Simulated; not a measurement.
# BaTiO₃: band-structure calculation

The run: band-structure calculation of BaTiO₃ (R3m, 5 atoms in the cell). Method and program: DFT, LDA, all-electron LAPW, scalar-relativistic, no spin polarisation.

The structure derives from an entry of the Crystallography Open Database. It belongs to a series of runs on one base structure; here: equal xx and yy strain of -3 %. Figures and captions count atoms from 1; the log counts them from 0 in places.

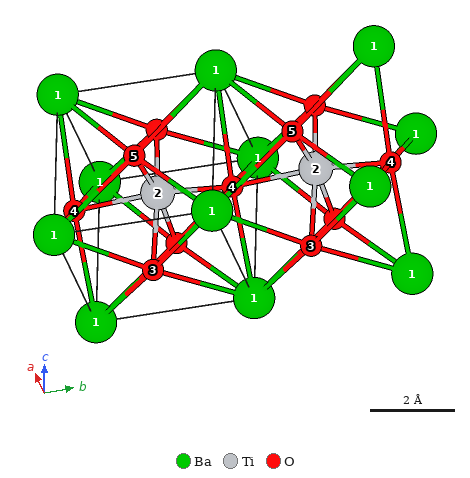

Figure 1. The structure (ball-and-stick view of the cell of the calculation, repeated 1 × 2 × 1, seen at an oblique angle; atoms are numbered from 1 in the order of the input). An atom can appear more than once, as a periodic image.

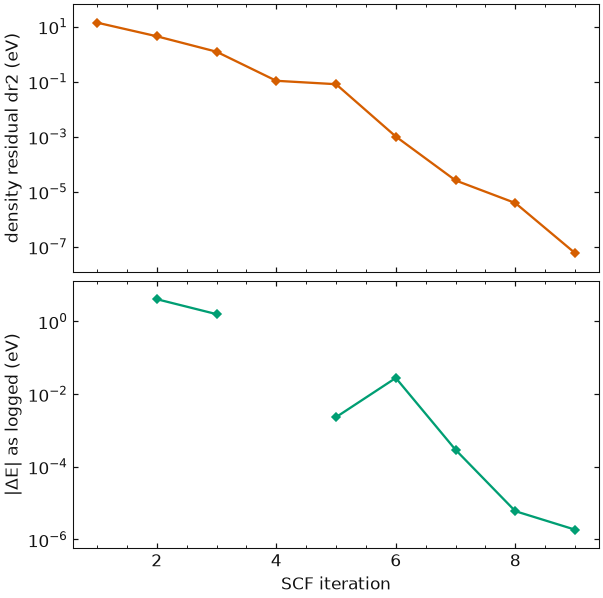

Figure 2. Convergence of the self-consistent field: density residual dr2 and size of the energy change against the SCF iteration. The residual falls at every step.

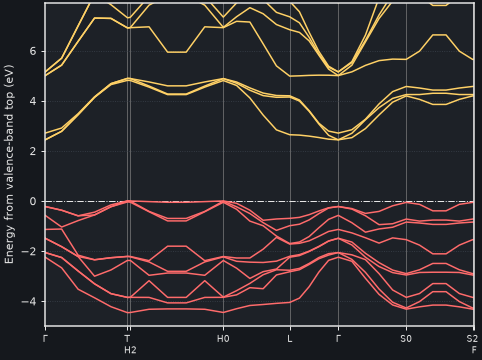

Figure 3. Band structure along Γ–T–H2–H0–L–Γ–S0–S2–F, with energies from the valence-band top. There is a gap of 2.44 eV on this path, indirect, from T to Γ.

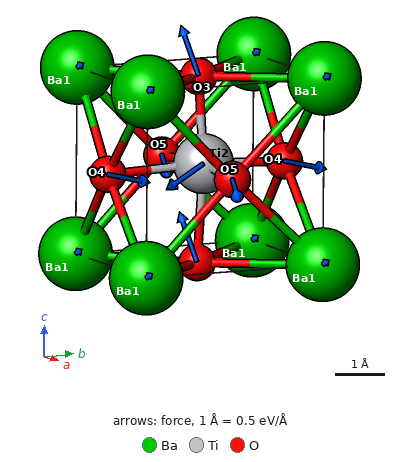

Figure 4. Forces on the atoms as blue arrows (ball-and-stick view of the cell of the calculation, seen slightly off an axis; atoms are numbered from 1 in the order of the input). The largest act on all 3 O atoms (0.57 eV/Å); Ti2 (0.53 eV/Å). The geometry is not a stationary point of this energy.

The input and output of the run follow.

## The input
```yaml
crystal:
  lattice:
    - [2.7428381128, 1.5835783227, 2.317731608]
    - [-2.7428381128, 1.5835783227, 2.317731608]
    - [0.0, -3.1671566455, 2.317731608]
  atoms:
    - { symbol: Ba, position: [0.0, 0.0, 0.0] }
    - { symbol: Ti, position: [0.514, 0.514, 0.514] }
    - { symbol: O, position: [0.4916, 0.4916, 0.9815] }
    - { symbol: O, position: [0.4916, 0.9815, 0.4916] }
    - { symbol: O, position: [0.9815, 0.4916, 0.4916] }
kpoints:
  mp_grid: { grid: [9, 9, 9] }
  band_path:
    path:
      - [0.0, 0.0, 0.0]
      - [0.5, 0.5, 0.5]
      - [0.5221175958, 0.4778824042, 0.5]
      - [0.5, -0.4778824042, 0.4778824042]
      - [0.5, 0.0, 0.0]
      - [0.0, 0.0, 0.0]
      - [0.4889412021, -0.4889412021, 0.0]
      - [0.5110587979, 0.0, 0.4889412021]
      - [0.5, 0.0, 0.5]
    npoints: 5
scf:
  occupations: { method: fermi_dirac, width: 0.05 }
hamiltonian:
  xc: lda
  pseudopotentials: { kind: all_electron, lapw: { basis_error: 0.001 } }
output:
  forces: true
  stress: true
  eigenvalues: true
```

Launched with:
```bash
dft run input.yaml --threads 2 --pin off --max-ram 8192MiB --backend cpu --events-out ev --progress --plain --runs-dir out
```

## Output
```
LAPW: plane waves up to 10.989 Å⁻¹, error target 1.0e-3 eV per atom; small_component_spin mean_spin; O in spheres of 0.855 Å, 8 of its electrons in bands, Dirac shells []; Ti in spheres of 0.980 Å, 20 of its electrons in bands, Dirac shells []; Ba in spheres of 1.082 Å, 28 of its electrons in bands, Dirac shells [] (how accurate: hamiltonian.pseudopotentials.lapw.basis_error, Limitations)
Engine: dft, aarch64-unknown-linux-gnu
Pseudopotentials: kind: all_electron
Pseudopotential: Ba, LAPW, valence charge 28, lapw/all_electron/scalar/gaussian/Ba, Koelling and Harmon's equation, gaussian nucleus
Pseudopotential: Ti, LAPW, valence charge 20, lapw/all_electron/scalar/gaussian/Ti, Koelling and Harmon's equation, gaussian nucleus
Pseudopotential: O, LAPW, valence charge 8, lapw/all_electron/scalar/gaussian/O, Koelling and Harmon's equation, gaussian nucleus
Functional definition: SPW92
  exchange = slater_x
  correlation = pw_c
Crystal: 5 atoms, lattice volume = 60.402 Å³
Basis set: ecut = 460.0868565303577 eV, 1359 PW (Γ), exchange–correlation at level 2
Bands: 44, of which v1, the nominal top of the filled ones, is band 36 counted from 1 (35 counted from 0)
Symmetry: 6 space group operations
Space group: R3m (ITA 160), of the structure as read, at distance tolerance 3.9e-5 Å
k-points: 85 of 729 (time reversal used)
Non-local potential: Ba, projectors of the file, none
Non-local potential: Ti, projectors of the file, none
Non-local potential: O, projectors of the file, none
Initial density: superposition of atomic densities (chi_scale 0.1, normalization cell, long waves kept (reshape's long-wave potential 0.00 eV rms))
Initial wavefunctions: plane waves of lowest kinetic energy (no species holds an atomic orbital)
Functional: x = slater, c = lda
iter 1 solved again at ethr=1.93e-2 eV; its pass at ethr=1.00e-1 eV (dr2=1.39e1 eV) is discarded
SCF iter   1: F=—  HF=-250510.037223 eV  |F-HF|=—  |Δ(HF+E_count)|=         —  Δρ=1.43e-1  dr2=1.39e1  ethr=1.93e-2  ⟨swp⟩=2.0  Hψ=24917  notcnv=0
preconditioner: auto → Resta (q_TF=auto, 2.809 Å⁻¹)  ε∞=3.4  [insulator: Δε(μ)=6.128 eV  Ē_g=19.056 eV  σ=0.050 eV  W_gap=1.00  n_scr=26 (ndim 8)  ℏωp=29.5 eV  f_vac=0.000  D(μ)=0.00/eV (n_scr^D=0)  ε∞_Penn≈3.4]
SCF iter   2: F=—  HF=-250505.990871 eV  |F-HF|=—  |Δ(HF+E_count)|=    4.05e0  Δρ=7.63e-2  dr2=4.44e0  ethr=1.93e-2  ⟨swp⟩=3.0  Hψ=12762  notcnv=0
SCF iter   3: F=—  HF=-250504.425332 eV  |F-HF|=—  |Δ(HF+E_count)|=    1.57e0  Δρ=4.12e-2  dr2=1.22e0  ethr=6.17e-3  ⟨swp⟩=3.0  Hψ=11560  notcnv=0
iter 4 solved again at ethr=1.50e-4 eV; its pass at ethr=1.69e-3 eV (dr2=1.08e-1 eV) is discarded
SCF iter   4: F=—  HF=-250504.127126 eV  |F-HF|=—  |Δ(HF+E_count)|=         —  Δρ=1.20e-2  dr2=1.07e-1  ethr=1.50e-4  ⟨swp⟩=2.0  Hψ=19950  notcnv=0
the basis was enlarged: its passes take 169.2 KiB over the memory plan, 2 of 2 planned eigensolver slots
SCF iter   5: F=—  HF=-250504.124823 eV  |F-HF|=—  |Δ(HF+E_count)|=   2.30e-3  Δρ=9.71e-3  dr2=8.05e-2  ethr=1.49e-4  ⟨swp⟩=3.0  Hψ=12302  notcnv=0
SCF iter   6: F=—  HF=-250504.097258 eV  |F-HF|=—  |Δ(HF+E_count)|=   2.76e-2  Δρ=1.15e-3  dr2=1.01e-3  ethr=1.12e-4  ⟨swp⟩=2.0  Hψ=11848  notcnv=0
SCF iter   7: F=—  HF=-250504.096967 eV  |F-HF|=—  |Δ(HF+E_count)|=   2.91e-4  Δρ=1.97e-4  dr2=2.56e-5  ethr=1.41e-6  ⟨swp⟩=2.5  Hψ=11433  notcnv=0
SCF iter   8: F=—  HF=-250504.096961 eV  |F-HF|=—  |Δ(HF+E_count)|=   5.97e-6  Δρ=7.25e-5  dr2=3.87e-6  ethr=3.55e-8  ⟨swp⟩=2.0  Hψ=11390  notcnv=0
SCF iter   9: F=-250504.096959 eV  HF=-250504.096959 eV  |F-HF|=1.76e-8  |Δ(HF+E_count)|=   1.85e-6  Δρ=1.02e-5  dr2=5.85e-8  ethr=5.37e-9  ⟨swp⟩=2.0  Hψ=11390  notcnv=0
SCF 1 converged in 9 iterations: F = -250504.096959 eV  dr2 = 5.85e-8
NSCF: frozen V_eff on 41 k-points
SCF converged after 9 iterations
Free energy (F): -250504.096959 eV
Harris-Foulkes:  -250504.096959 eV  (|F-HF|=1.76e-8)
Internal energy: -250504.096959 eV  (E = F + TS)
E sigma→0 (E₀):  -250504.096959 eV
Fermi energy:    14.065020 eV
--- Per-component energies (eV) ---
  E_band       = -8584.742293
  E_kinetic    = 265133.279768
  E_xc         = -6985.923808
  E_electrostatic = -508651.452920  (all electrons and nuclei)
  E_smearing   = -0.000000  (= −TS)
  E_closure    = 0.000000  (closes the sum)
  E_atoms      = -250460.715583  (free atoms, spherical and without spin; not in F)
  Σ components = -250504.096959   (vs F -250504.096959, Δ=0.00e0)
  Basis errors (estimates in eV, not in F): energy 4.9e-4 per atom: plane waves 4.3e-4 (2.6e-4 summed), levels above the bands 4.3e-69, relativity 1.6e-8, radial functions 5.6e-5, core shells 3.0e-7; eigenvalues (radial functions only) 1.7e-6; not estimated: angular momenta, meshes, grids; target (lapw.basis_error) 1.0e-3; muffin-tin radii O 0.855 Å, Ti 0.980 Å, Ba 1.082 Å
--- Forces (eV/Å), atoms counted from 1 ---
  atom   1  Ba     0.00000000    -0.00000000     0.10042852
  atom   2  Ti     0.00000000     0.00000000    -0.53344819
  atom   3  O      0.00000000    -0.55492102     0.14431234
  atom   4  O     -0.48057570     0.27746051     0.14431234
  atom   5  O      0.48057570     0.27746051     0.14431234
  max |Σ_I F_I| component: 8.26e-5 eV/Å
--- Stress (GPa, compression-positive) ---
        8.506373      -0.000000      -0.000000
       -0.000000       8.506373       0.000000
       -0.000000       0.000000       0.002011
  P = ⅓ Tr σ = 5.6716 GPa (56.716 kbar)
--- Band table (eV; the first three rows and the last of 85) ---
  k-point 0: bands = ["-515.9565", "-487.0207", "-487.0207", "-487.0207", "-424.3686", "-424.3625", "-424.3625", "-220.2604", "-157.6509", "-157.6450", "-157.6450", "-66.7919", "-66.7919", "-66.7912", "-66.7864", "-66.7864", "-42.4899", "-19.1461", "-19.1461", "-19.1086", "-11.6123", "-3.7771", "-3.1141", "-3.1141", "3.1683", "3.1683", "3.2855", "10.5698", "10.7559", "10.7559", "11.3260", "11.3260", "11.6790", "12.2398", "12.5933", "12.5933", "15.2554", "15.2554", "15.5242", "17.8196", "17.8196", "17.9671", "17.9671", "20.7265"]
  k-point 1: bands = ["-515.9565", "-487.0207", "-487.0207", "-487.0207", "-424.3686", "-424.3625", "-424.3625", "-220.2604", "-157.6509", "-157.6450", "-157.6450", "-66.7919", "-66.7919", "-66.7912", "-66.7864", "-66.7864", "-42.4897", "-19.1523", "-19.1458", "-19.1109", "-11.5930", "-3.7943", "-3.1093", "-3.1014", "3.1910", "3.2286", "3.3207", "10.4068", "10.6406", "10.6997", "11.1896", "11.1947", "11.5800", "12.0484", "12.5161", "12.5313", "15.2885", "15.4768", "15.6254", "17.8352", "18.1292", "18.1994", "18.2485", "21.0239"]
  k-point 2: bands = ["-515.9565", "-487.0207", "-487.0207", "-487.0207", "-424.3686", "-424.3625", "-424.3625", "-220.2604", "-157.6509", "-157.6450", "-157.6450", "-66.7919", "-66.7919", "-66.7912", "-66.7864", "-66.7864", "-42.4892", "-19.1707", "-19.1448", "-19.1138", "-11.5435", "-3.8866", "-3.0969", "-3.0106", "3.2499", "3.3328", "3.4580", "9.8458", "10.4635", "10.5067", "10.9429", "10.9550", "11.3587", "11.6637", "12.2506", "12.3814", "15.3605", "16.0061", "16.0185", "17.8355", "18.7759", "18.8225", "18.9377", "21.6294"]
  k-point 84: bands = ["-515.9565", "-487.0207", "-487.0207", "-487.0207", "-424.3686", "-424.3625", "-424.3625", "-220.2604", "-157.6509", "-157.6450", "-157.6450", "-66.7918", "-66.7918", "-66.7912", "-66.7864", "-66.7864", "-42.4855", "-19.2076", "-19.2074", "-19.1743", "-11.2606", "-2.8859", "-2.8194", "-2.7771", "2.3340", "2.3626", "2.4380", "8.4236", "9.0148", "9.0311", "10.3769", "10.4856", "10.5785", "12.6777", "12.7282", "12.7771", "17.5666", "17.6413", "17.6443", "19.8504", "19.8647", "20.3497", "21.5988", "21.6317"]
```

## Key numbers

```json
{"quantity": "outcome", "value": "converged"}
{"quantity": "space group (tolerance 0.01 Å)", "value": "R3m (160)"}
{"quantity": "electrons in bands", "value": "72"}
{"quantity": "free energy", "value": "−250504.0970 eV"}
{"quantity": "Fermi energy", "value": "14.065 eV"}
{"quantity": "gap on the k-point mesh", "value": "2.48 eV"}
{"quantity": "pressure", "value": "5.67 GPa"}
{"quantity": "largest force (length of the vector)", "value": "0.573 eV/Å"}
{"quantity": "hardware", "value": "2 threads of Arm Neoverse V1, 24 GiB of memory available, shared host"}
{"quantity": "wall time", "value": "2.5 min (CPU time 5 min)"}
{"quantity": "peak memory", "value": "0.91 GiB"}
```
